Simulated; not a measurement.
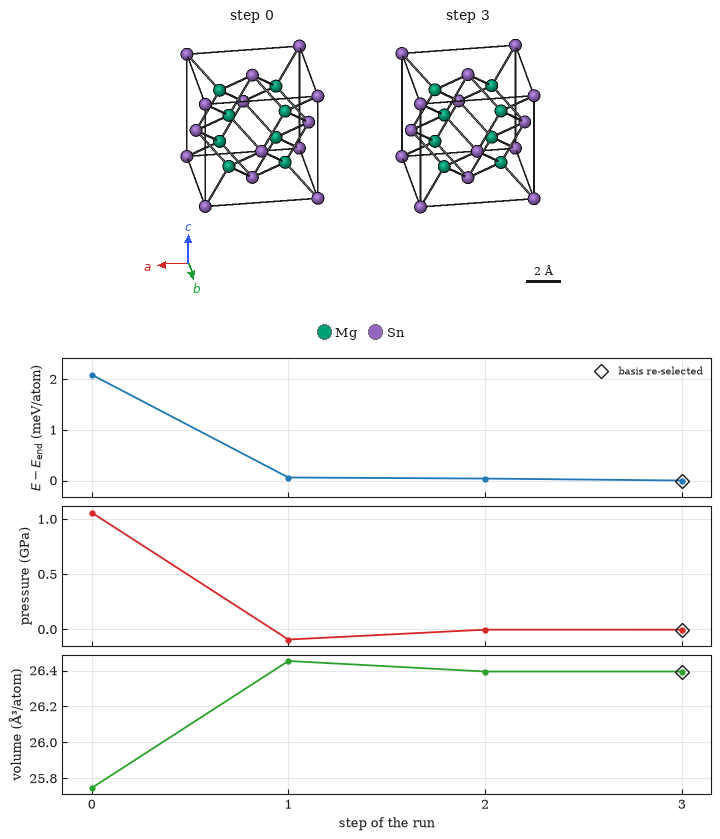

First and last geometry of a relaxation of a crystal of Mg2Sn (set up in Fm-3m), with the history of the run. Style: ball-and-stick. Shown: the conventional cell (4 times the calculation's cell), from a free direction. Lengths and directions refer to the drawn axes.

Level of theory: DFT PBE, scalar-relativistic, plane waves, PAW. Settings: plane-wave cutoff 420 eV; k-point mesh 12 × 12 × 12; occupations gaussian; smearing width 0.1 eV; no spin polarisation; cell and atoms relaxed; force threshold 0.005 eV/Å; at most 80 steps.

Question: What do the curves and the structures tell?

Answer: It converged. The atoms keep their places relative to the cell (all moves are under 0.005 Å). The volume changes by +2.5 %, with a = b = c 6.760 → 6.817 Å (+0.8 %). Among the contacts that change: Mg–Sn 2.927 → 2.952 Å. The space group stays Fm-3m (No. 225). Over 2 accepted moves (3 points after the start) the energy falls by 2.1 meV per atom. All forces vanish by symmetry, so only the cell relaxes. Pressure: 1.06 GPa at the start and 0.00 GPa at the end. The SCF was repeated once at an unchanged geometry on a basis and grid sized afresh for the cell, which shifted the energy by less than 0.05 meV per atom at most.

The PBE cell relaxation behind this (3 atoms in its input) took 28 s of wall time on one thread of AMD EPYC 7R43 (Zen 3), with a peak memory of 0.48 GiB. The command was `dft run input.yaml --threads 1 --pin off --max-ram 2560MiB --backend cpu --events-out ev --progress --plain --runs-dir out`. The host was shared, and the program was a development build.
